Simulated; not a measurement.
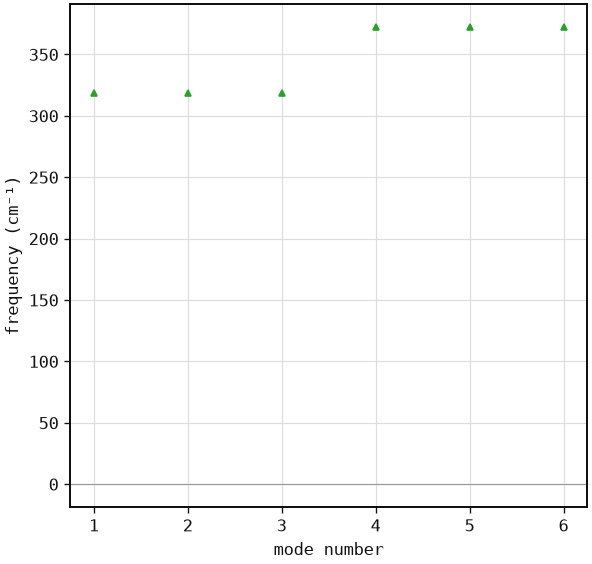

The figure shows the zone-centre optical phonon frequencies (the three acoustic modes are left out) for Li₂S, space group Fm-3m (No. 225).

Structure:
```cif
data_structure
_symmetry_space_group_name_H-M 'P 1'
_symmetry_Int_Tables_number 1
_cell_length_a 4.0345
_cell_length_b 4.0345
_cell_length_c 4.0345
_cell_angle_alpha 60.000
_cell_angle_beta 60.000
_cell_angle_gamma 60.000
_cell_volume 46.44
loop_
_atom_site_label
_atom_site_type_symbol
_atom_site_fract_x
_atom_site_fract_y
_atom_site_fract_z
_atom_site_occupancy
Li1 Li 0.25000 0.25000 0.25000 1
Li2 Li 0.75000 0.75000 0.75000 1
S1 S 0.00000 0.00000 0.00000 1
```

Method: harmonic phonon frequencies at the zone centre with atoms at rest in the given cell, without the long-range term of polar modes, the three translations left out, imaginary frequencies are negative; plane waves with PAW datasets, Γ-centred k mesh. Level: PBE, no spin polarisation.

| setting | value |
| --- | --- |
| wave cutoff | 420 eV |
| k mesh | 8×8×8 |
| occupations | fixed |
| pressure | 0 GPa |
| phonon method | linear response |

This calculation gives: highest mode 372.1 cm⁻¹ and lowest optical mode 318.6 cm⁻¹.

Now the cell is compressed by 2.0 % in volume, to 15.17 Å³/atom. Predict the effect.

The highest mode rises from 372.1 to 381.7 cm⁻¹ (+2.6 %) and the lowest optical mode rises from 318.6 to 330.8 cm⁻¹ (+3.8 %). The shift of the highest mode amounts to a Grüneisen parameter of 1.26.

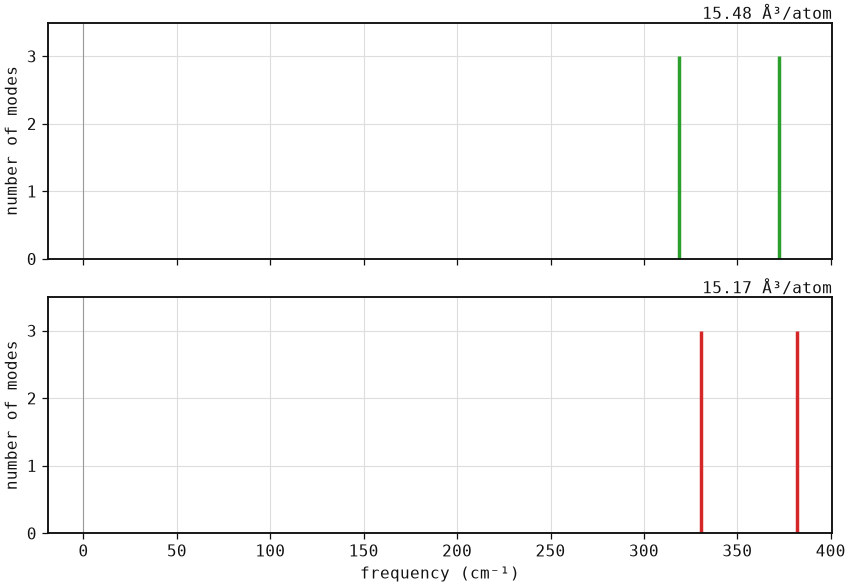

The two results together.

Of two timed runs behind this (PBE phonon), the shorter took 61 s of wall time and the longer 62 s, on one thread (processor not recorded). Launch command: `dft run input.yaml --threads 1 --pin off --max-ram 1228MiB --backend cpu --events-out ev --progress --plain --runs-dir out`. The program was a development build.
